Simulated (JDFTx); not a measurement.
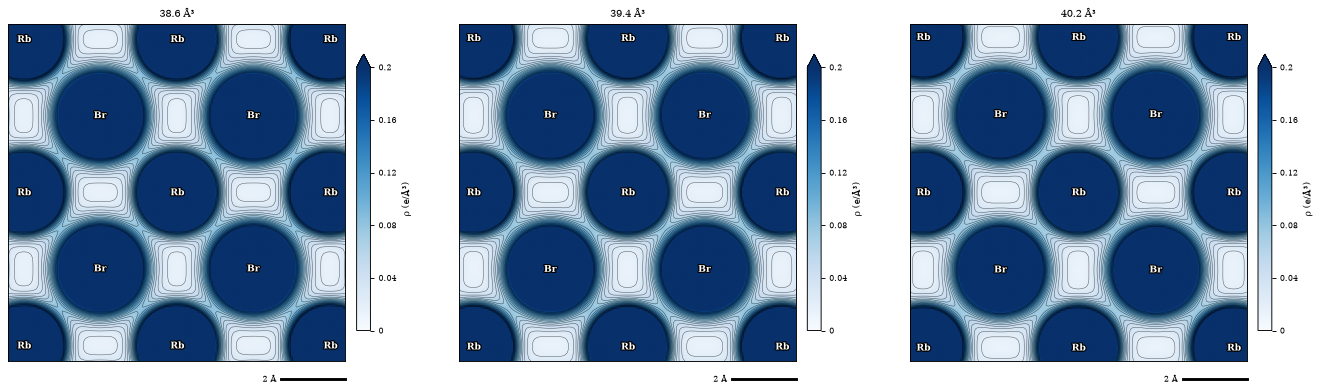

RbBr. The valence charge density (pseudo) of cells scaled evenly to different volumes (given per atom above each panel), on the (110) plane of each (indices in the axes of the cell below), at one length scale and on one colour scale.

All numbers below come from Kohn-Sham DFT of a periodic cell, r2SCAN, SG15-PBE-1.2 in JDFTx 1.7.0 (patched build).

Core electrons are replaced by pseudopotentials, and the valence fields are smoothed inside the atomic spheres.

The largest cell:

```
Rb Br
1.0
     0.00000    3.47210    3.47210
     3.47210    0.00000    3.47210
     3.47210    3.47210    0.00000
Rb Br
1 1
Direct
  0.00000 0.00000 0.00000
  0.50000 0.50000 0.50000
```

| volume (Å³/atom) | Rb–Br contact in the plane (Å) | ρ at its midpoint (e/Å³) | pressure (GPa) | gap on the mesh (eV) | 
| --- | --- | --- | --- | --- |
| 38.64 | 3.381 | 0.085 | 1.2 | 4.95 | 
| 39.44 | 3.404 | 0.082 | 0.8 | 4.89 | 
| 40.25 | 3.427 | 0.078 | 0.5 | 4.84 | 
| 41.05 | 3.450 | ? | ? | ? | 
| 41.86 | 3.472 | 0.072 | −0.1 | 4.74 | 

Estimate the missing row, and compare with the calculation.

Answer. Over the known rows ln ρ falls by 1.85 per Å of Rb–Br distance (a least-squares line), which gives 0.075 e/Å³ at 3.450 Å; the calculation gives 0.075 e/Å³. For the pressure, a straight line in volume between the neighbouring rows gives 0.2 GPa; the calculation gives 0.2. For the gap on the mesh, a straight line in volume between the neighbouring rows gives 4.79 eV; the calculation gives 4.79.

Time and hardware: 5 timed runs behind this (r2SCAN equation of state; inputs of 2 atoms) took 4.1 to 9.3 min of wall time each (median 4.8 min), on one thread of Intel Xeon Platinum 8488C (Sapphire Rapids). Launch command: `jdftx -c 1 -i RbBr.in -o RbBr.out`. The hosts were shared with other jobs, which can slow a run.
